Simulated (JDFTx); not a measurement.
# Single-point calculation, with input and output: TiCo

System: TiCo (2 atoms in the cell).
Method: Kohn-Sham DFT of a periodic cell, PBE, PseudoDojo-SR-PBE-0.5-standard, spin-polarised (JDFTx 1.7.0 (patched build)).

The structure derives from a Materials Project entry.

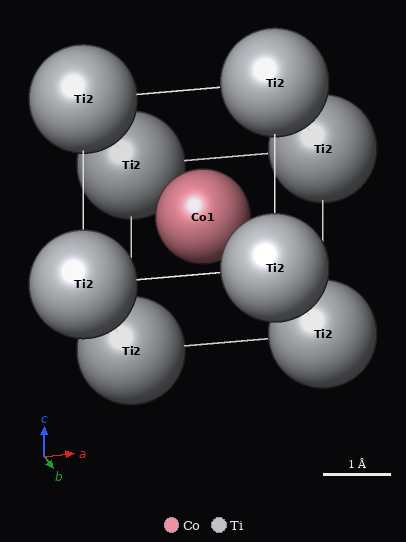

Figure 1. The structure (spheres-only view of the cell of the calculation, seen at an oblique angle; atoms are numbered from 1 in the order of the input).

Input file
```
lattice \
    5.6429319488     0.0000000000     0.0000000000 \
    0.0000000000     5.6429319488     0.0000000000 \
    0.0000000000     0.0000000000     5.6429319488
coords-type Lattice
ion Co     0.5000000000     0.5000000000     0.5000000000 1
ion Ti     0.0000000000     0.0000000000     0.0000000000 1

ion-species pseudo/Co.upf
ion-species pseudo/Ti.upf
elec-cutoff 48 384
elec-ex-corr gga-PBE
kpoint-folding 9 9 9
elec-smearing Fermi 0.0018374661
elec-n-bands 23
spintype z-spin
initial-magnetic-moments Co 2 Ti 1
elec-initial-magnetization 3 no
electronic-SCF nIterations 100 energyDiffThreshold 1e-09
electronic-minimize nIterations 30 energyDiffThreshold 1e-7
converge-empty-states yes
forces-output-coords Cartesian

dump-name run.$VAR
dump End Ecomponents EigStats BandEigs Kpoints Forces Stress
```

Machine: 1 thread of Arm Neoverse V2, 24 GiB of memory available, shared host.

Command:
```bash
jdftx -c 1 -i TiCo.in -o TiCo.out
```

Log
```
*************** JDFTx 1.7.0 (patched build) ***************

Input parsed successfully to the following command list (including defaults):
[... the input with its defaults ...]

---------- Setting up symmetries ----------

Found 48 point-group symmetries of the bravais lattice
Found 48 space-group symmetries with basis
Applied RMS atom displacement 0 bohrs to make symmetries exact.

---------- Initializing the Grid ----------
R =
[      5.64293            0            0  ]
[            0      5.64293            0  ]
[            0            0      5.64293  ]
unit cell volume = 179.686
G =
[    1.11346          0          0  ]
[          0    1.11346          0  ]
[          0          0    1.11346  ]
Minimum fftbox size, Smin = [  52  52  52  ]
Chosen fftbox size, S = [  54  54  54  ]

---------- Initializing tighter grid for wavefunction operations ----------
R =
[      5.64293            0            0  ]
[            0      5.64293            0  ]
[            0            0      5.64293  ]
unit cell volume = 179.686
G =
[    1.11346          0          0  ]
[          0    1.11346          0  ]
[          0          0    1.11346  ]
Minimum fftbox size, Smin = [  36  36  36  ]
Chosen fftbox size, S = [  36  36  36  ]

---------- Exchange Correlation functional ----------
Initalized PBE GGA exchange.
Initalized PBE GGA correlation.

---------- Setting up pseudopotentials ----------
Width of ionic core gaussian charges (only for fluid interactions / plotting) set to 0

Reading pseudopotential file 'pseudo/Co.upf':
  'Co' pseudopotential, 'PBE' functional
  Generated using ONCVPSP code by D. R. Hamann
  17 valence electrons, 4 orbitals, 6 projectors, 1001 radial grid points, with lMax = 2
    3S    l: 0   occupation:  2.0   eigenvalue: -3.763303
    3P    l: 1   occupation:  6.0   eigenvalue: -2.412101
    3D    l: 2   occupation:  7.0   eigenvalue: -0.301498
    4S    l: 0   occupation:  2.0   eigenvalue: -0.201022
  Core radius for overlap checks: 1.60 bohrs.

Reading pseudopotential file 'pseudo/Ti.upf':
  'Ti' pseudopotential, 'PBE' functional
  Generated using ONCVPSP code by D. R. Hamann
  12 valence electrons, 4 orbitals, 6 projectors, 1001 radial grid points, with lMax = 2
    3S    l: 0   occupation:  2.0   eigenvalue: -2.301740
    3P    l: 1   occupation:  6.0   eigenvalue: -1.428110
    3D    l: 2   occupation:  2.0   eigenvalue: -0.156511
    4S    l: 0   occupation:  2.0   eigenvalue: -0.164159
  Core radius for overlap checks: 1.61 bohrs.

Initialized 2 species with 2 total atoms.

Folded 1 k-points by 9x9x9 to 729 k-points.

---------- Setting up k-points, bands, fillings ----------
Reduced to 35 k-points under symmetry.
Computing the number of bands and number of electrons
Calculating initial fillings.
nElectrons:  29.000000   nBands: 23   nStates: 70

----- Setting up reduced wavefunction bases (one per k-point) -----
average nbasis = 2853.754 , ideal nbasis = 2854.107

---------- Setting up ewald sum ----------
Optimum gaussian width for ewald sums = 2.005595 bohr.
Real space sum over 1331 unit cells with max indices [  5  5  5  ]
Reciprocal space sum over 2197 terms with max indices [  6  6  6  ]

---------- Allocating electronic variables ----------
Initializing wave functions:  linear combination of atomic orbitals
Note: number of bands (23) exceeds available atomic orbitals (20)
Co (M=2) pseudo-atom majority spin occupations:   s ( 1 0.5 )  p ( 3 )  d ( 5 )
Co (M=2) pseudo-atom minority spin occupations:   s ( 1 0 )  p ( 3 )  d ( 3.5 )
Ti (M=1) pseudo-atom majority spin occupations:   s ( 1 1 )  p ( 3 )  d ( 1.5 )
Ti (M=1) pseudo-atom minority spin occupations:   s ( 1 1 )  p ( 3 )  d ( 0.5 )
	FillingsUpdate:  mu: +0.937030317  nElectrons: 29.000000  magneticMoment: [ Abs: 0.33637  Tot: +0.33375 ]
LCAOMinimize: Iter:   0  F: -177.8536751219911025  |grad|_K:  3.000e-02  alpha:  1.000e+00
	FillingsUpdate:  mu: +0.797092811  nElectrons: 29.000000  magneticMoment: [ Abs: 0.35875  Tot: +0.35824 ]
LCAOMinimize: Iter:   1  F: -196.5425329628358782  |grad|_K:  1.104e-02  alpha:  3.102e-01  linmin: -9.404e-02  cgtest:  8.583e-01
LCAOMinimize: Encountered beta<0, resetting CG.
[... 79 lines of inner loops ...]
LCAOMinimize: Iter:  29  F: -200.7427989548074265  |grad|_K:  3.525e-06  alpha:  8.906e-01  linmin:  3.788e-04  cgtest: -3.028e-02
	FillingsUpdate:  mu: +0.662512284  nElectrons: 29.000000  magneticMoment: [ Abs: 0.92683  Tot: +0.83759 ]
LCAOMinimize: Iter:  30  F: -200.7427991769851303  |grad|_K:  2.650e-06  alpha:  9.662e-01  linmin: -4.512e-05  cgtest:  2.898e-03
LCAOMinimize: None of the convergence criteria satisfied after 30 iterations.

-------- Electronic minimization -----------
Will mix electronic density at each iteration.
	FillingsUpdate:  mu: +0.662512284  nElectrons: 29.000000  magneticMoment: [ Abs: 0.92683  Tot: +0.83759 ]
	FillingsUpdate:  mu: +0.653674902  nElectrons: 29.000000  magneticMoment: [ Abs: 0.92683  Tot: +0.83759 ]
SCF: Cycle:  0   F: -200.743735844501543   dF: -9.367e-04   |Residual|: 2.823e-01   |deigs|: 5.301e-02
	FillingsUpdate:  mu: +0.601097354  nElectrons: 29.000000  magneticMoment: [ Abs: 1.05639  Tot: +0.86421 ]
SCF: Cycle:  1   F: -200.105009907167727   dF: +6.387e-01   |Residual|: 6.194e-01   |deigs|: 7.110e-02
	FillingsUpdate:  mu: +0.625735894  nElectrons: 29.000000  magneticMoment: [ Abs: 0.88089  Tot: +0.66802 ]
SCF: Cycle:  2   F: -200.780757170500436   dF: -6.757e-01   |Residual|: 1.661e-01   |deigs|: 5.107e-02
	FillingsUpdate:  mu: +0.621899927  nElectrons: 29.000000  magneticMoment: [ Abs: 0.89987  Tot: +0.66989 ]
SCF: Cycle:  3   F: -200.830024398258786   dF: -4.927e-02   |Residual|: 2.285e-02   |deigs|: 9.773e-03
	FillingsUpdate:  mu: +0.621944533  nElectrons: 29.000000  magneticMoment: [ Abs: 0.90714  Tot: +0.68942 ]
SCF: Cycle:  4   F: -200.831414354896481   dF: -1.390e-03   |Residual|: 2.467e-02   |deigs|: 1.962e-03
	FillingsUpdate:  mu: +0.621507136  nElectrons: 29.000000  magneticMoment: [ Abs: 0.97255  Tot: +0.76589 ]
SCF: Cycle:  5   F: -200.831004301277801   dF: +4.101e-04   |Residual|: 1.595e-02   |deigs|: 2.202e-03
	FillingsUpdate:  mu: +0.620802925  nElectrons: 29.000000  magneticMoment: [ Abs: 1.05620  Tot: +0.83749 ]
SCF: Cycle:  6   F: -200.831667346313935   dF: -6.630e-04   |Residual|: 9.019e-03   |deigs|: 1.635e-03
	FillingsUpdate:  mu: +0.620782261  nElectrons: 29.000000  magneticMoment: [ Abs: 1.05338  Tot: +0.81890 ]
SCF: Cycle:  7   F: -200.831797168843877   dF: -1.298e-04   |Residual|: 5.120e-03   |deigs|: 2.969e-04
	FillingsUpdate:  mu: +0.620788607  nElectrons: 29.000000  magneticMoment: [ Abs: 1.07098  Tot: +0.81841 ]
SCF: Cycle:  8   F: -200.831840802298245   dF: -4.363e-05   |Residual|: 8.267e-04   |deigs|: 2.956e-04
	FillingsUpdate:  mu: +0.620805869  nElectrons: 29.000000  magneticMoment: [ Abs: 1.07404  Tot: +0.82039 ]
SCF: Cycle:  9   F: -200.831840920659914   dF: -1.184e-07   |Residual|: 6.080e-04   |deigs|: 4.194e-05
	FillingsUpdate:  mu: +0.620823892  nElectrons: 29.000000  magneticMoment: [ Abs: 1.07641  Tot: +0.82156 ]
SCF: Cycle: 10   F: -200.831841248569077   dF: -3.279e-07   |Residual|: 4.323e-04   |deigs|: 3.860e-05
	FillingsUpdate:  mu: +0.620839629  nElectrons: 29.000000  magneticMoment: [ Abs: 1.07791  Tot: +0.82134 ]
SCF: Cycle: 11   F: -200.831841638677503   dF: -3.901e-07   |Residual|: 1.175e-04   |deigs|: 3.035e-05
	FillingsUpdate:  mu: +0.620835600  nElectrons: 29.000000  magneticMoment: [ Abs: 1.07827  Tot: +0.82171 ]
SCF: Cycle: 12   F: -200.831841662803214   dF: -2.413e-08   |Residual|: 3.752e-05   |deigs|: 7.563e-06
	FillingsUpdate:  mu: +0.620835416  nElectrons: 29.000000  magneticMoment: [ Abs: 1.07845  Tot: +0.82186 ]
SCF: Cycle: 13   F: -200.831841667691094   dF: -4.888e-09   |Residual|: 2.432e-05   |deigs|: 3.014e-06
	FillingsUpdate:  mu: +0.620836396  nElectrons: 29.000000  magneticMoment: [ Abs: 1.07862  Tot: +0.82189 ]
SCF: Cycle: 14   F: -200.831841670235633   dF: -2.545e-09   |Residual|: 1.616e-05   |deigs|: 2.345e-06
	FillingsUpdate:  mu: +0.620837512  nElectrons: 29.000000  magneticMoment: [ Abs: 1.07882  Tot: +0.82193 ]
SCF: Cycle: 15   F: -200.831841670991878   dF: -7.562e-10   |Residual|: 5.890e-06   |deigs|: 2.667e-06
	FillingsUpdate:  mu: +0.620837219  nElectrons: 29.000000  magneticMoment: [ Abs: 1.07879  Tot: +0.82192 ]
SCF: Cycle: 16   F: -200.831841671274049   dF: -2.822e-10   |Residual|: 2.848e-06   |deigs|: 1.819e-06
SCF: Converged (|Delta E|<1.000000e-09 for 2 iters).

Setting wave functions to eigenvectors of Hamiltonian
Converging empty states (this may take a while): |deigs|: 9.901e-05

# Stress tensor in Cartesian coordinates [Eh/a0^3]:
[    1.301e-05            0            0  ]
[            0    1.301e-05            0  ]
[            0            0    1.301e-05  ]

# Ionic positions in lattice coordinates:
ion Co   0.500000000000000   0.500000000000000   0.500000000000000 1
ion Ti   0.000000000000000   0.000000000000000   0.000000000000000 1

# Forces in Cartesian coordinates:
force Co  -0.000000000000000  -0.000000000000000  -0.000000000000000 1
force Ti   0.000000000000000   0.000000000000000   0.000000000000000 1

# Energy components:
   Eewald =     -137.8485243577485448
       EH =       53.9146904854758020
     Eloc =     -164.6789685470771190
      Enl =      -18.1231186222947542
      Exc =      -36.7597843625168537
 Exc_core =       11.5890795972079079
       KE =       91.0754115300128149
-------------------------------------
     Etot =     -200.8312142769406989
       TS =        0.0006273943333474
-------------------------------------
        F =     -200.8318416712740486

IonicMinimize: Iter:   0  F: -200.831841671274049  |grad|_K:  2.283e-42
IonicMinimize: Converged (|grad|_K<1.000000e-04).

#--- Lowdin population analysis ---
# oxidation-state Co +0.220
# magnetic-moments Co +0.935
# oxidation-state Ti +0.129
# magnetic-moments Ti -0.066

Dumping 'run.eigStats' ...
	eMin: -2.896836 at state 0 ( [ +0.000000 +0.000000 +0.000000 ] spin 1 )
	HOMO: +0.620277 at state 10 ( [ +0.000000 +0.222222 +0.333333 ] spin 1 )
	mu  : +0.620837
	LUMO: +0.621270 at state 22 ( [ +0.111111 +0.333333 +0.333333 ] spin 1 )
	eMax: +1.228560 at state 50 ( [ +0.111111 +0.111111 +0.111111 ] spin -1 )
	HOMO-LUMO gap: +0.000993
	Optical gap  : +0.004316 at state 28 ( [ +0.222222 +0.333333 +0.333333 ] spin 1 )
Done!
```

Key numbers

```tsv
quantity	value
outcome	converged
space group (tolerance 0.01 Å)	Pm-3m (221)
electrons treated	29
free energy	−5464.9128 eV
Fermi energy	16.894 eV
gap on the k-point mesh	none (metallic)
net moment of the cell	0.82 μB
integrated absolute moment	1.08 μB
pressure	−0.38 GPa
largest force (length of the vector)	under 0.001 eV/Å
wall time	4.7 min
peak memory	0.23 GiB
```
